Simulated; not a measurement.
Nudged elastic band, with input and output: Ti9Si16 (part 3 of 3)

Continued. System: Ti9Si16 (defect cell, 25 atoms in the cell). Method: DFT PBE, scalar-relativistic, plane waves, PAW, no spin polarisation; cutoff 420 eV, 4×4×4 k-mesh, Gaussian smearing of 0.1 eV. The structure derives from an entry of the Crystallography Open Database. It belongs to a series of runs on one base structure; here: climbing-image band for the jump of Ti by 2.18 A.

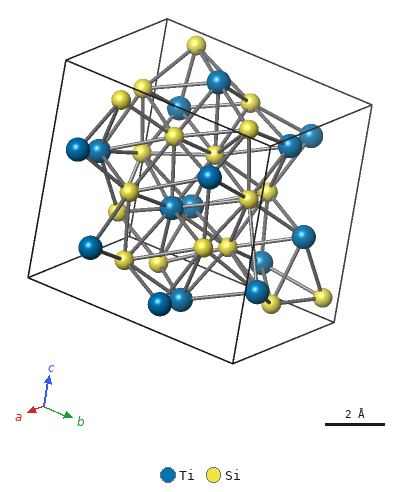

**Figure 1.** The structure as given in the input (ball-and-stick view of the cell of the calculation, seen slightly off an axis). An atom can appear more than once, as a periodic image.

Output, continued:
```
  k-point 2: bands = ["-43.0757", "-43.0655", "-43.0498", "-43.0095", "-42.9336", "-42.9282", "-42.7611", "-42.7177", "-42.6607", "-19.5412", "-19.4924", "-19.4527", "-19.4519", "-19.4341", "-19.4078", "-19.3992", "-19.3813", "-19.3708", "-19.3642", "-19.3509", "-19.3392", "-19.3304", "-19.3198", "-19.3054", "-19.2853", "-19.2415", "-19.2328", "-19.1606", "-19.1411", "-19.1078", "-19.0793", "-19.0562", "-19.0445", "-19.0252", "-19.0044", "-18.7215", "0.6249", "1.8415", "2.4596", "2.5982", "3.3124", "3.6848", "4.2371", "4.3565", "4.8601", "4.9732", "5.4766", "5.7569", "6.3032", "6.5116", "7.3967", "7.6998", "7.9514", "8.1887", "8.4079", "8.8791", "9.2459", "9.3865", "9.4912", "9.6393", "9.8143", "9.9506", "10.0052", "10.2775", "10.3992", "10.7331", "10.7966", "10.8921", "10.9874", "11.1584", "11.2370", "11.4195", "11.6045", "11.6843", "11.7908", "11.8726", "11.9425", "12.0515", "12.2084", "12.3493", "12.4866", "12.5208", "12.6521", "13.0390", "13.2005", "13.4010", "13.5505", "13.6883", "13.8953", "14.1649", "14.3204", "14.4531", "14.5531", "14.5794", "14.7858", "14.9777", "15.1762", "15.2769", "15.3888", "15.4497", "15.5514", "15.6898", "15.7666", "15.8645", "15.9124", "16.0008", "16.1219", "16.1858", "16.2090", "16.2857", "16.3668"]
  k-point 31: bands = ["-43.0757", "-43.0656", "-43.0497", "-43.0095", "-42.9334", "-42.9284", "-42.7611", "-42.7176", "-42.6607", "-19.5413", "-19.4914", "-19.4577", "-19.4468", "-19.4344", "-19.4058", "-19.3996", "-19.3805", "-19.3750", "-19.3655", "-19.3564", "-19.3374", "-19.3266", "-19.3204", "-19.3068", "-19.2750", "-19.2458", "-19.2335", "-19.1608", "-19.1423", "-19.1076", "-19.0795", "-19.0561", "-19.0470", "-19.0237", "-19.0033", "-18.7216", "0.6360", "1.9028", "2.2204", "2.6950", "3.3763", "3.6369", "4.1863", "4.5506", "4.8288", "5.0424", "5.6592", "5.7976", "6.1561", "6.4578", "6.7753", "7.7924", "8.1359", "8.2952", "8.4966", "8.7923", "9.2260", "9.2770", "9.4755", "9.7064", "9.8201", "9.9744", "10.2904", "10.3449", "10.4250", "10.6060", "10.6880", "10.8395", "11.0486", "11.1941", "11.2580", "11.4409", "11.5296", "11.6639", "11.7796", "11.9436", "11.9808", "12.1312", "12.2281", "12.3465", "12.4461", "12.5139", "12.6905", "12.9961", "13.2165", "13.4698", "13.5734", "13.6889", "13.9041", "14.1206", "14.2421", "14.3233", "14.5083", "14.6889", "14.7664", "14.9517", "15.1767", "15.2680", "15.3289", "15.4065", "15.4859", "15.6148", "15.7350", "15.8283", "15.9002", "16.0002", "16.0666", "16.1627", "16.2187", "16.3046", "16.4027"]
this run last wrote the band of iteration 42 to [file]
--- NEB band (5 images, 42 band iterations, 867 SCF iterations) ---
  forward barrier  = 0.402604 eV
  backward barrier = 0.402604 eV
  lagrangian_above_aufbau_ev (what the smearing adds, to first order; not taken off the barriers): saddle image -0.020981 eV, end points -0.023891 and -0.023891 eV
  climbing image's point = of an order that was not read
  energies are F+E_penalty+E_count in eV, relative to image 0
  image     s (Å)  Δ vs image 0  max|band force component| (eV/Å)
      0    0.0000      0.000000                                 —
      1    3.1064     -0.340997                          6.907e-3
      2    6.2127      0.188199                          3.331e-2
  *   3    9.3194      0.402604                          1.058e-2
      4   10.9717      0.000000                                 —
  climbing-image geometry (image 3):
  cell:  # Å, volume = 340.3284 Å³
    - [4.8077378227, 4.1351811257, 4.2795976051]
    - [-4.8077378227, 4.1351811257, -4.2795976051]
    - [-4.8077378227, -4.1351811257, 4.2795976051]
  atoms:
    - { symbol: Ti, position: [0.47421287686665614, 0.36378928479691564, 0.3683284580437474] }
    - { symbol: Ti, position: [0.4753595280984433, 0.8732111728192871, 0.8726781804101915] }
    - { symbol: Ti, position: [-0.007671711909631479, 0.13389888761345894, 0.621758774506008] }
    - { symbol: Ti, position: [-0.01729318390498641, 0.5988749360317731, 0.11353767653488539] }
    - { symbol: Ti, position: [-0.005687774551547046, 0.26794080376167717, 0.2574836214427677] }
    - { symbol: Ti, position: [-0.015673909372684085, 0.7486699597628848, 0.7336538608803711] }
    - { symbol: Ti, position: [0.49079896743715623, -0.007583280327159796, 0.4952988514679832] }
    - { symbol: Ti, position: [0.494779229044506, 0.5062318906544451, 0.007753998895197222] }
    - { symbol: Si, position: [0.30949770787103564, 0.9472104608019172, 0.11685607363036316] }
    - { symbol: Si, position: [0.29888576393255745, 0.46072781529781104, 0.6328031231153612] }
    - { symbol: Si, position: [0.8958893011884435, 0.7472079458722061, 0.3580585680294886] }
    - { symbol: Si, position: [0.8151086854357709, 0.18703537650072893, 0.8666477728081986] }
    - { symbol: Si, position: [0.6505992648246414, 0.2925334423486077, 0.13352775109801118] }
    - { symbol: Si, position: [0.6535977338384062, 0.7626149294696563, 0.44733678069376837] }
    - { symbol: Si, position: [0.22048743990990838, 0.10982547950333729, 0.4545929728660636] }
    - { symbol: Si, position: [0.1461956545370463, 0.5381760553069663, 0.8689332040121948] }
    - { symbol: Si, position: [0.661768494109858, 0.9479181085876779, 0.2360332278582885] }
    - { symbol: Si, position: [0.65235381610941, 0.4078353848542048, 0.7524158509992851] }
    - { symbol: Si, position: [0.16302377232897577, 0.6646753892706451, 0.49703930687858133] }
    - { symbol: Si, position: [0.15154216840848686, 0.16420967664689, -0.014065047952923198] }
    - { symbol: Si, position: [0.2840130913276507, 0.547933349626923, 0.21166475506569946] }
    - { symbol: Si, position: [0.3313533460836825, 0.09192541176573427, 0.7734862382776844] }
    - { symbol: Si, position: [0.819672144512401, 0.34029247601101903, 0.5013389159996793] }
    - { symbol: Si, position: [0.6511416154333762, 0.7324808622459563, -0.26794789810872627] }
    - { symbol: Ti, position: [0.9270457677654378, -0.09643405172356134, 0.09420847744783134] }
```

The last band as extended XYZ (Å, eV, eV/Å):
```
25
Lattice="4.8077 4.1352 4.2796 -4.8077 4.1352 -4.2796 -4.8077 -4.1352 4.2796" Properties=species:S:1:pos:R:3:forces:R:3 image=0 energy=-32679.82854
Ti   -1.2591    2.1064    2.1180   -0.0019  -0.0018   0.0004
Ti   -5.9185    2.1109    2.0335   -0.0001   0.0070   0.0017
Ti   -3.6710   -2.1093    2.2057    0.0059   0.0009   0.0036
Ti   -3.5908    2.0119   -2.1661   -0.0021  -0.0027  -0.0023
Ti   -2.3924    0.1672   -0.0091    0.0005   0.0003   0.0036
Ti   -7.2345   -0.0405    0.0375    0.0003  -0.0013   0.0057
Ti   -0.0164   -0.0102    4.1280    0.0004  -0.0005  -0.0020
Ti    0.0152    4.1771    0.0524   -0.0010   0.0027  -0.0022
Si   -4.6884    4.2819   -2.8959    0.0015   0.0017   0.0013
Si   -3.6313    0.7961    2.1364   -0.0048   0.0015   0.0022
Si   -1.2122    4.7909    2.2243   -0.0010   0.0010  -0.0004
Si   -1.1989    0.6740    6.3328    0.0022   0.0059  -0.0032
Si    1.2320    3.4031    2.2056   -0.0074   0.0044  -0.0002
Si   -3.5837    3.5440    2.0597    0.0027   0.0008   0.0013
Si   -1.6185   -0.8787    2.3112    0.0010  -0.0020   0.0023
Si   -5.7969   -0.8111    2.0178    0.0004  -0.0025  -0.0037
Si   -2.8356    4.6005   -1.7369   -0.0007  -0.0038  -0.0026
Si   -2.3787    1.3207    4.2510    0.0030   0.0017  -0.0003
Si   -4.8168    1.3378   -0.0493   -0.0006  -0.0050  -0.0023
Si   -0.2590    1.6901   -0.2048   -0.0018  -0.0015   0.0028
Si   -2.4684    2.9071    0.0045    0.0031  -0.0005   0.0009
Si   -2.5525   -1.4554    4.3936    0.0012  -0.0026  -0.0023
Si    0.0933    2.6943    4.2217    0.0013  -0.0009   0.0038
Si    0.1698    6.7391   -0.2266    0.0016  -0.0032  -0.0029
Ti    2.5803    1.6972    4.4546   -0.0035   0.0002  -0.0053
25
Lattice="4.8077 4.1352 4.2796 -4.8077 4.1352 -4.2796 -4.8077 -4.1352 4.2796" Properties=species:S:1:pos:R:3:forces:R:3 image=1 energy=-32680.16954
Ti   -1.2945    1.9945    1.9382   -0.0224   0.0917   0.0559
Ti   -6.0373    2.0444    2.0179    0.0620   0.0437   0.0319
Ti   -3.8063   -1.9446    1.9819    0.0157   0.0671   0.0877
Ti   -3.6211    2.0422   -2.2805   -0.0526   0.0463   0.0432
Ti   -2.4542    0.0985   -0.1669    0.0095   0.0888   0.0393
Ti   -7.2706   -0.0200   -0.2223   -0.0138   0.0241   0.0891
Ti   -0.0641    0.0475    4.0821    0.0095   0.0463   0.0224
Ti    0.0753    4.0150   -0.1619    0.0024   0.0067   0.1028
Si   -3.6914    4.6695   -2.4295   -0.2644  -0.0890  -0.1413
Si   -3.7051    0.7632    1.9543    0.1255  -0.1051   0.1919
Si   -0.3063    4.1817    2.5812    0.2077   0.1341   0.2440
Si   -1.1795    0.7900    6.2726    0.0211   0.0592   0.0300
Si    1.6743    3.5208    1.6949    0.0882   0.0511   0.0299
Si   -3.6638    3.4570    1.9554    0.0557   0.0538   0.0336
Si   -1.3471   -0.6044    2.0041    0.4039  -0.2765  -0.2076
Si   -6.1442   -0.6002    2.0513    0.0462   0.0310   0.0395
Si   -3.1801    6.0260   -0.6359   -0.2048  -0.1314  -0.4662
Si   -2.5274    1.2964    4.0724   -0.0786  -0.0887  -0.0207
Si   -4.7651    1.5942   -0.0371    0.0799   0.0874   0.1567
Si   -0.0350    1.2858   -0.1507   -0.0515   0.1435   0.0048
Si   -2.4181    2.8844   -0.1622   -0.0261   0.0692   0.0595
Si   -2.3453   -1.5612    3.9821    0.0437   0.0934   0.0064
Si   -0.4840    2.6183    4.3342   -0.0397  -0.0384   0.0966
Si   -0.0326    6.9051   -0.1495   -0.0012  -0.0091   0.0247
Ti    3.0636    1.1456    5.3735   -0.4160  -0.3990  -0.5541
25
Lattice="4.8077 4.1352 4.2796 -4.8077 4.1352 -4.2796 -4.8077 -4.1352 4.2796" Properties=species:S:1:pos:R:3:forces:R:3 image=2 energy=-32679.64035
Ti   -1.1230    1.8924    1.9222   -0.0187   0.0061   0.0016
Ti   -6.0163    2.0451    1.9519   -0.0245  -0.0078   0.0125
Ti   -3.6501   -2.1613    1.9085    0.0110  -0.0127   0.0187
Ti   -3.3668    1.9711   -2.3073   -0.0117  -0.0132   0.0165
Ti   -2.3571   -0.0242   -0.1620   -0.0274  -0.0018   0.0143
Ti   -7.1144   -0.0197   -0.2652   -0.0139  -0.0099   0.0016
Ti    0.0346   -0.0326    4.0568    0.0018   0.0064   0.0161
Ti    0.1334    4.1593   -0.2673   -0.0402   0.0001   0.0175
Si   -3.6038    4.6983   -2.3863   -0.0076  -0.0010   0.0114
Si   -3.8649    1.1027    1.6085    0.0258  -0.0230   0.0269
Si   -1.2866    4.3017    1.7564    0.0285   0.0768   0.0445
Si   -1.1369    0.6336    6.2451   -0.0110  -0.0025   0.0169
Si    1.2793    3.3868    1.9470   -0.0206  -0.0067   0.0169
Si   -3.6492    3.4480    1.9430    0.0773   0.0610  -0.0293
Si   -2.3930   -0.0495    2.6984    0.0313  -0.0551  -0.0238
Si   -5.9343   -0.7521    1.9280   -0.0004  -0.0008   0.0032
Si   -2.3717    5.4846   -0.2273   -0.0209   0.0040   0.0096
Si   -2.1519    1.5936    4.2383   -0.0314  -0.0389  -0.0034
Si   -4.8935    1.2806   -0.4178   -0.0030  -0.0100   0.0421
Si    0.0370    1.2582   -0.1986   -0.0059   0.0010   0.0065
Si   -2.2934    2.8001   -0.1959   -0.0090  -0.0154  -0.0067
Si   -2.4910   -1.6702    4.2241   -0.0090   0.0153   0.0167
Si    0.0900    2.8092    4.0319   -0.0146  -0.0045   0.0148
Si    0.1991    6.8841   -0.2583    0.0659  -0.0178  -0.0981
Ti    3.8374    2.5145    6.1257    0.0282   0.0505  -0.1471
25
Lattice="4.8077 4.1352 4.2796 -4.8077 4.1352 -4.2796 -4.8077 -4.1352 4.2796" Properties=species:S:1:pos:R:3:forces:R:3 image=3 energy=-32679.42594
Ti   -1.2399    1.9422    2.0489   -0.0096  -0.0051  -0.0019
Ti   -6.1084    1.9679    2.0321    0.0005   0.0016   0.0007
Ti   -3.6699   -2.0491    2.0550   -0.0090  -0.0015  -0.0027
Ti   -3.5082    1.9354   -2.1511    0.0018  -0.0002   0.0018
Ti   -2.5534    0.0197   -0.0691   -0.0052   0.0085  -0.0017
Ti   -7.2020   -0.0027   -0.1313    0.0014   0.0077   0.0015
Ti    0.0148   -0.0500    4.2526   -0.0013  -0.0023  -0.0013
Ti   -0.0923    4.1073   -0.0158    0.0064  -0.0105   0.0032
Si   -3.6278    4.7135   -2.2291   -0.0026   0.0032  -0.0001
Si   -3.8204    0.5244    2.0155    0.0070  -0.0018   0.0006
Si   -1.0066    5.3139    2.1686   -0.0080  -0.0010  -0.0066
Si   -1.1470    0.5603    6.3968    0.0005  -0.0012   0.0004
Si    1.0795    3.3479    2.1038    0.0005  -0.0048   0.0069
Si   -2.6748    4.0065    1.4479    0.0103   0.0041   0.0097
Si   -1.6535   -0.5139    2.4191    0.0007   0.0013   0.0000
Si   -6.0621   -0.7632    2.0412   -0.0013   0.0015   0.0014
Si   -2.5105    5.6803   -0.2145    0.0035   0.0030  -0.0039
Si   -2.4418    1.2727    4.2665   -0.0002   0.0065  -0.0009
Si   -4.8014    1.3673   -0.0197   -0.0008  -0.0083  -0.0017
Si    0.0067    1.3639   -0.1144    0.0012   0.0004  -0.0002
Si   -2.2865    2.5650   -0.2236    0.0015  -0.0008  -0.0032
Si   -2.5676   -1.4482    4.3349    0.0021   0.0007   0.0004
Si   -0.1056    2.7235    4.1971   -0.0011   0.0022  -0.0056
Si    0.8972    6.8295   -1.4948   -0.0086   0.0015  -0.0027
Ti    4.4677    3.0452    4.7833    0.0105  -0.0048   0.0058
25
Lattice="4.8077 4.1352 4.2796 -4.8077 4.1352 -4.2796 -4.8077 -4.1352 4.2796" Properties=species:S:1:pos:R:3:forces:R:3 image=4 energy=-32679.82854
Ti   -1.1448    2.0288    2.1180    0.0019   0.0018   0.0004
Ti   -6.1008    2.0242    2.0335    0.0001  -0.0070   0.0017
Ti   -3.6208   -2.0119    2.1135    0.0021   0.0027  -0.0023
Ti   -3.5406    2.1093   -2.0739   -0.0059  -0.0009   0.0036
Ti   -2.4191   -0.0419    0.0524    0.0010  -0.0027  -0.0022
Ti   -7.1952    0.0102   -0.1516   -0.0004   0.0005  -0.0020
Ti    0.0229    0.0405    4.3171   -0.0003   0.0014   0.0057
Ti   -0.0115    3.9680   -0.0091   -0.0005  -0.0003   0.0036
Si   -3.6279    4.7263   -2.2199   -0.0027  -0.0008   0.0013
Si   -3.6359    0.7321    2.2056    0.0074  -0.0044  -0.0002
Si   -0.7854    5.0139    2.3112   -0.0010   0.0020   0.0023
Si   -1.4147    0.8111    6.2974   -0.0004   0.0025  -0.0037
Si    1.2274    3.3391    2.1364    0.0048  -0.0015   0.0022
Si   -2.5232    3.9884    1.3837   -0.0015  -0.0017   0.0013
Si   -1.1917   -0.6558    2.2243    0.0010  -0.0010  -0.0004
Si   -6.0127   -0.6740    2.0532   -0.0022  -0.0059  -0.0032
Si   -2.5736    5.6665   -0.2266   -0.0016   0.0032  -0.0029
Si   -2.4972    1.4409    4.2217   -0.0013   0.0009   0.0038
Si   -4.6591    1.4554    0.1140   -0.0012   0.0026  -0.0023
Si    0.0646    1.2281    0.0045   -0.0031   0.0005   0.0009
Si   -2.1449    2.4451   -0.2048    0.0018   0.0015   0.0028
Si   -2.3948   -1.3378    4.2303    0.0006   0.0050  -0.0023
Si   -0.0252    2.8145    4.2510   -0.0030  -0.0017  -0.0003
Si    0.4317    7.8050   -1.7369    0.0007   0.0038  -0.0026
Ti    4.6313    2.4380    4.4546    0.0035  -0.0002  -0.0053
```

Run time: the PBE path search behind this (25 atoms in its input) took 37 min (wall time) on 4 threads of Intel Xeon 6975P-C (Granite Rapids), with a peak memory of 4.1 GiB. Launch command: `dft run input.yaml --threads 4 --pin off --max-ram 10240MiB --backend cpu --events-out ev --progress --plain --runs-dir out`. The host was shared, so the time is rough. The program was a development build.
